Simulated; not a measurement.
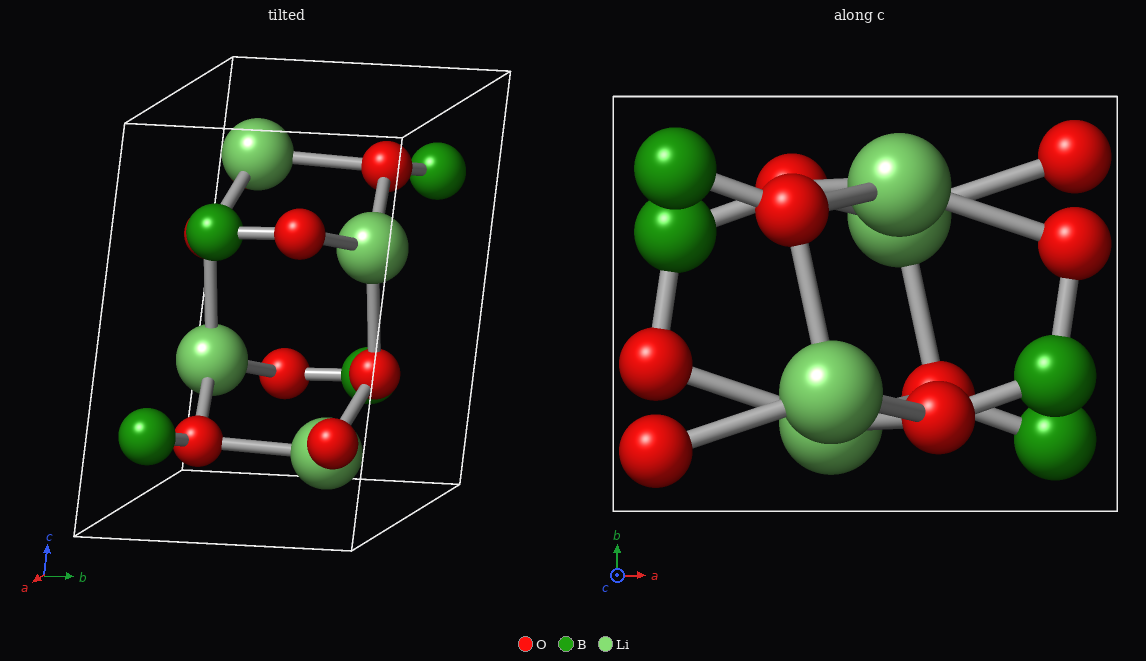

Ball-and-stick drawing of the structure, looking slightly off an axis and along the c axis. The parallelepiped is the conventional unit cell. Cell: a = 5.93 Å, b = 4.41 Å, c = 6.55 Å, α = 90.00°, β = 115.12°, γ = 90.00°.

The model is a structure as deposited in the Crystallography Open Database, scaled to 104.7 % of the listed volume; its atoms and cell weren't optimised. An electronic-structure calculation with the program was run on it.

Q: Caption:

A: The solid is LiBO$_{2}$. Symmetry: P2_1/c (No. 14), primitive monoclinic lattice. Cell content 4 Li, 4 B, 8 O; Z = 4. Counting contacts within bonding distance, the coordination numbers are Li 4, B 3 and O 3 to 4 (mean 3.5).

Electronic-structure method: unnamed code, DFT, PAW plane waves, r2SCAN. Parameters: plane-wave cutoff 500 eV, Brillouin-zone sampling on a 5×5×4 mesh, cold smearing of 0.018 eV, no spin polarisation.

Q: Is it conducting or gapped at this level?

A: An insulator at this level, with a gap of 5.98 eV on the k-mesh.

Q: List the Bader charges.

A: Li +0.90 e; B +2.41 e; O -1.66 e.

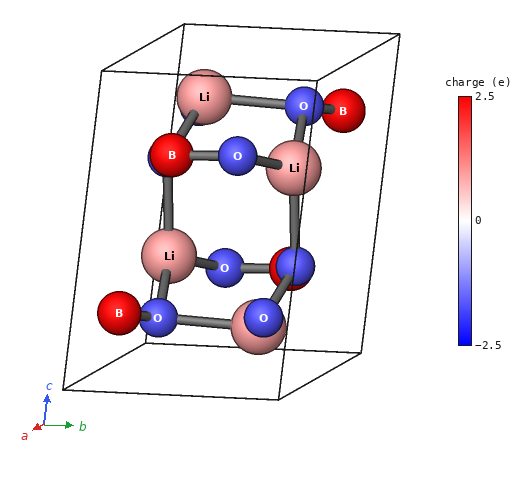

The atoms coloured by those charges. The run's cell of 16 atoms is drawn.

Q: Do the forces and the stress vanish for this geometry?

A: No. The largest force is 1.05 eV/Å, on O. The pressure is -6.7 GPa, so the cell would contract. The stress isn't hydrostatic: its largest component is 10.3 GPa in size.

Timing: the run behind this (16 atoms in its input) took 2.8 min of wall time on one thread (processor not recorded). The program was a development build.
